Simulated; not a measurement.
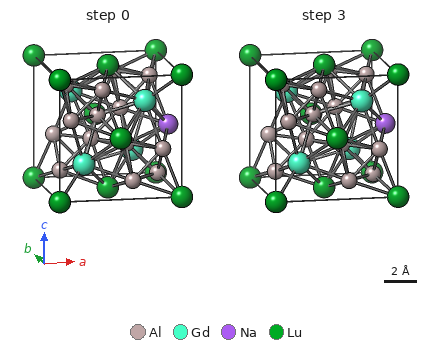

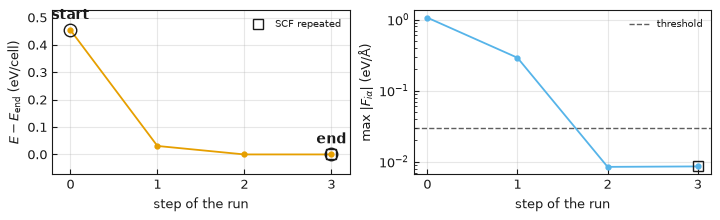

First and last geometry of a relaxation of a defect cell of composition NaGd4Lu3Al16, with the history of the run. A ball-and-stick model of the cell of the calculation, seen slightly off an axis.

Atoms near the defect were shaken at random by about 0.05 Å in each direction, so part of the fall in energy undoes that.

Computed with DFT PBE, scalar-relativistic, plane waves, PAW.

Input
```yaml
crystal:
  lattice:
    - [7.8315646031, 0.0, 0.0]
    - [0.0, -7.8315646031, 0.0]
    - [0.0, 0.0, -7.8315646031]
  atoms:
    - { symbol: Al, position: [0.3748852289, 0.8748852289, 0.1251147711] }
    - { symbol: Al, position: [0.8786114571, 0.3711370833, 0.1313413195] }
    - { symbol: Al, position: [0.8973072093, 0.8671858667, 0.629945268] }
    - { symbol: Al, position: [0.3852479049, 0.3664682944, 0.6225436771] }
    - { symbol: Al, position: [0.3748852289, 0.1251147711, 0.8748852289] }
    - { symbol: Al, position: [0.8645091977, 0.6171783757, 0.8782284067] }
    - { symbol: Al, position: [0.871136292, 0.1294258267, 0.3745014271] }
    - { symbol: Al, position: [0.3865730229, 0.6241152817, 0.3822697292] }
    - { symbol: Al, position: [0.6251147711, 0.8748852289, 0.8748852289] }
    - { symbol: Al, position: [0.1315289792, 0.3795357627, 0.8771009464] }
    - { symbol: Al, position: [0.1333440547, 0.8678216556, 0.3788268366] }
    - { symbol: Al, position: [0.6250149312, 0.376681, 0.379213444] }
    - { symbol: Al, position: [0.6251147711, 0.1251147711, 0.1251147711] }
    - { symbol: Al, position: [0.1333596768, 0.6202304471, 0.1325509637] }
    - { symbol: Al, position: [0.1183635856, 0.1184589666, 0.6389686127] }
    - { symbol: Al, position: [0.6282548113, 0.6251279671, 0.6206706348] }
    - { symbol: Gd, position: [0.25, 0.25, 0.25], spin: 7.9 }
    - { symbol: Gd, position: [0.75, 0.75, 0.25], spin: 7.9 }
    - { symbol: Gd, position: [0.75, 0.25, 0.75], spin: 7.9 }
    - { symbol: Gd, position: [0.25, 0.75, 0.75], spin: 7.9 }
    - { symbol: Na, position: [-0.0082553627, 0.4946409421, 0.4970882878] }
    - { symbol: Lu, position: [0.5, 0.0, 0.5] }
    - { symbol: Lu, position: [0.5, 0.5, 0.0] }
    - { symbol: Lu, position: [0.0, 0.0, 0.0] }
basis:
  ecutwfc: 420
  xc_grid: 2
kpoints:
  mp_grid: { grid: [3, 3, 3], shift: [0.0, 0.0, 0.0] }
hamiltonian:
  xc: pbe
scf:
  occupations: { method: gaussian, width: 0.05 }
  lower_state_search: "off"
output:
  forces: true
  stress: false
  eigenvalues: true
  populations: true
  hubbard: { sites: [{ species: Gd, l: f }] }
  write_density: true
  write_potential: true
  elf: true
  volumetric_format: npy
magnetization:
  spin_polarized: true
relax:
  adjacent_minimum: "off"
  f_tol: 0.03
  max_steps: 40
```

Run as
```bash
dft run input.yaml --threads 8 --pin off --max-ram 14336MiB --backend cpu --events-out ev --progress --plain --runs-dir out
```

Question: What do the curves and the structures tell?

Answer: It converged. The energy falls by 0.454 eV per cell of the calculation in 2 accepted moves (3 points after the start). The largest force component goes from 1.1 to 0.0086 eV/Å. 1 step only repeated the SCF at the same geometry. The atom that moves furthest is Al3 (0.21 Å along [−2 1 0]). By element the largest moves are Al 0.21 Å, Gd 0.11 Å, Na 0.09 Å, Lu 0.02 Å. The cell stays as it was. Among the contacts that change: Al3–Lu22 3.435 → 3.217 Å, Al3–Gd20 3.059 → 3.233 Å, Gd20–Na21 3.466 → 3.302 Å, Al6–Al14 2.898 → 2.741 Å. The run took 4.5 min on 8 threads of Arm Neoverse V1, with other jobs on the host, peak memory 3.5 GiB.

Limits of the set-up: the periodic images lie only 7.8 Å apart, so the values are limited by the cell's size.
